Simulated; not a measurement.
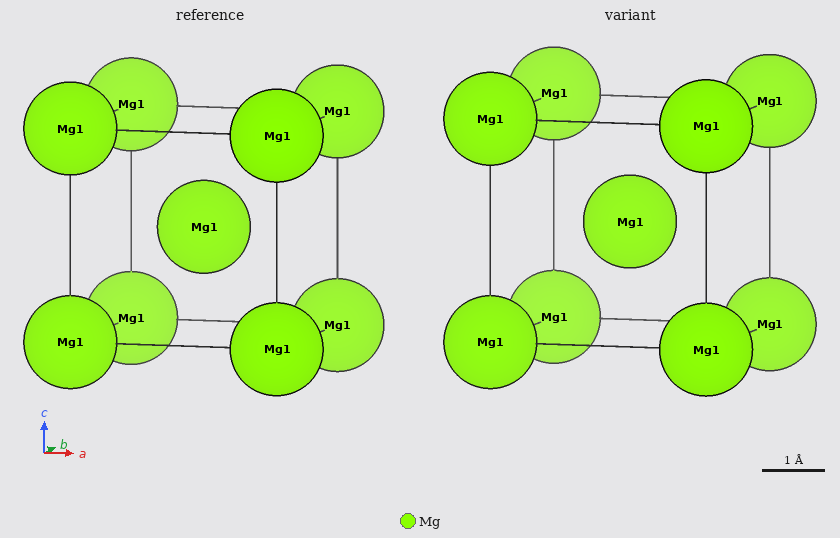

Left: a symmetric starting cell of Mg (made from another compound by putting Mg in place of Cd). Right: the same structure after one change, at the same scale. The picture is a spheres-only view of the conventional cell (2 times the calculation's cell), seen slightly off an axis. Lengths and directions refer to the drawn axes.

Computed with an electronic-structure code, DFT PBE, scalar-relativistic, plane waves, PAW. Settings: plane-wave cutoff 420 eV; k-point mesh 16 × 16 × 16; occupations gaussian; smearing width 0.1 eV; no spin polarisation.

What distinguishes the right structure from the left one?

All lengths are scaled by +4.6 % (volume +14.3 %), the atoms keeping their fractional coordinates. No relaxation follows. The starting cell wasn't computed here and needn't be at equilibrium, so the pressure needn't be due to the change alone.

And its effect?

The pressure is −2.5 GPa (not all of it need come from the change, since the unchanged cell can be under pressure at this level too). All forces vanish by symmetry. Some distances before and after: Mg–Mg 3.052 → 3.191 Å. The space group stays Im-3m (No. 229).

The PBE single point behind this took 1.8 s on one thread (processor not recorded). The program was a development build.
